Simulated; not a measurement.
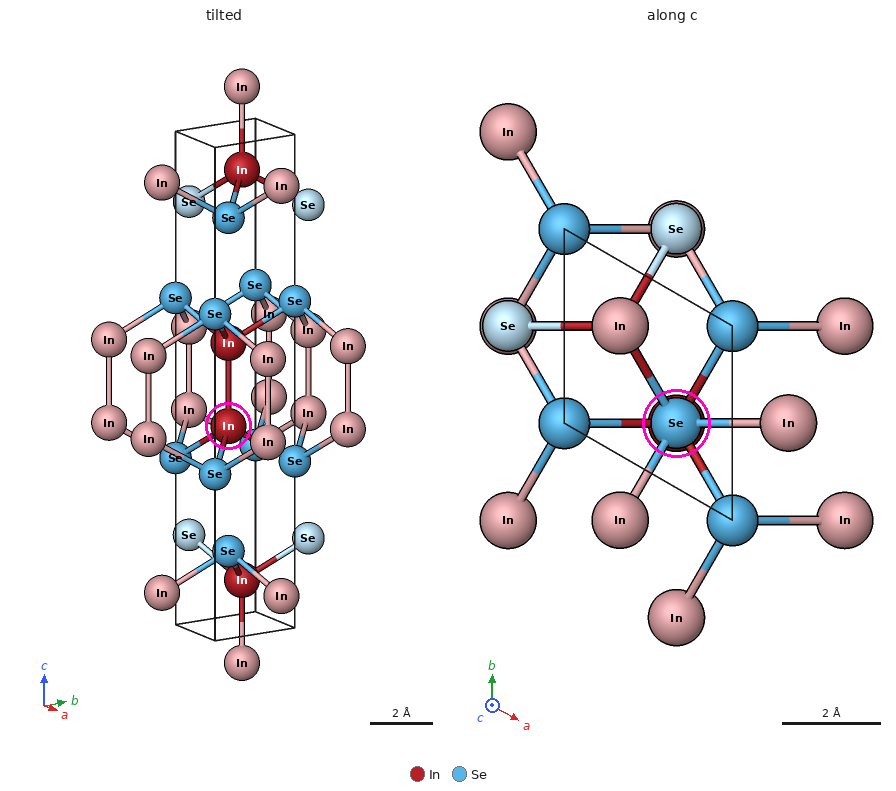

Crystal structure, ball-and-stick style, seen slightly off an axis and along the c axis. The frame is the unit cell; atoms at its boundary are shown with their periodic copies. Neighbours across the faces are drawn wherever a bond reaches them, in fainter colours.

### Count the atoms and give the formula.

InSe. The cell holds 4 In, 4 Se, counting shared atoms by their share.

### Give the element and the coordination of the marked atom.

It is an indium atom, bonded to three Se and one In in a distorted tetrahedral arrangement (about 2.6 Å to Se, 2.7 Å to In).

### Describe the environment of the Se atoms.

Three In in a trigonal pyramidal arrangement at about 2.6 Å.

### Is the bonded network molecular, chain-like, layered or three-dimensional?

The contacts within bonding distance build InSe layers parallel to (001).

The structure was taken from a structure listed in the Materials Project. The structure drawn was relaxed with DFT LDA, scalar-relativistic, plane waves, PAW.

Cost: the LDA cell relaxation behind this (8 atoms in its input) needed 5.3 min of wall time on 2 threads of Intel Xeon 6975P-C (Granite Rapids), with a peak memory of 1.7 GiB. The host was shared, and the program was a development build.
